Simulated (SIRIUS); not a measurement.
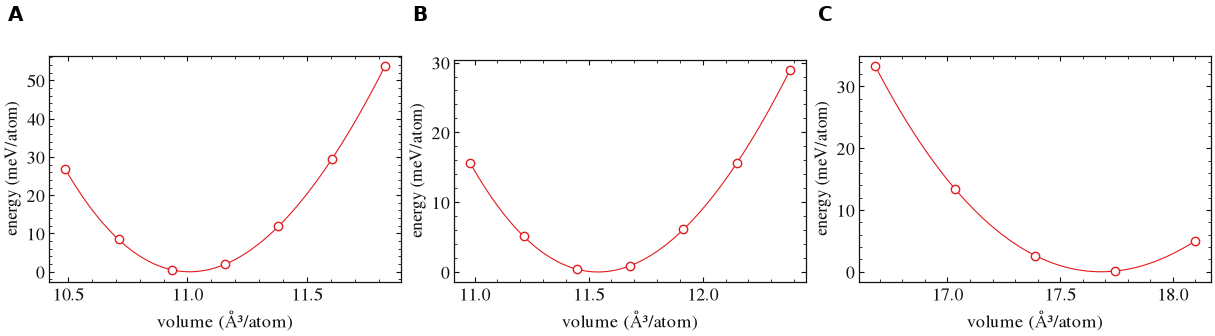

Each panel shows the energy against volume for one of these solids: BP, F-43m (No. 216); NbC, Fm-3m (No. 225); WS₂, R3m (No. 160).

Method: all-electron LAPW DFT, no spin polarisation; energies at scaled volumes of the given cell, shape and fractions fixed, counted from the fit's minimum, third-order Birch-Murnaghan fit (SIRIUS 7.12.0). Level: PBEsol.

Which panel belongs to which solid?

A is NbC (energy from 0.53 meV/atom to 53.69 meV/atom, V0 11.01 Å³/atom, B0 321 GPa); B is BP (energy from 0.40 meV/atom to 28.94 meV/atom, V0 11.54 Å³/atom, B0 169 GPa); C is WS₂ (energy from 0.12 meV/atom to 33.29 meV/atom, V0 17.68 Å³/atom, B0 169 GPa).

For WS₂, limits of the calculation: the atomic fractions, and in a volume scan the shape, are frozen while scaling, which makes layered, chain and framework solids too stiff.

Timing: 3 timed runs behind this (PBEsol equation of state; inputs of 2 to 3 atoms) took 8.9 to 50 min of wall time each, on 1 to 2 threads of AMD EPYC 7R43 (Zen 3) or Intel Xeon at 2.5 GHz (Skylake/Cascade Lake). The hosts were shared with other jobs.
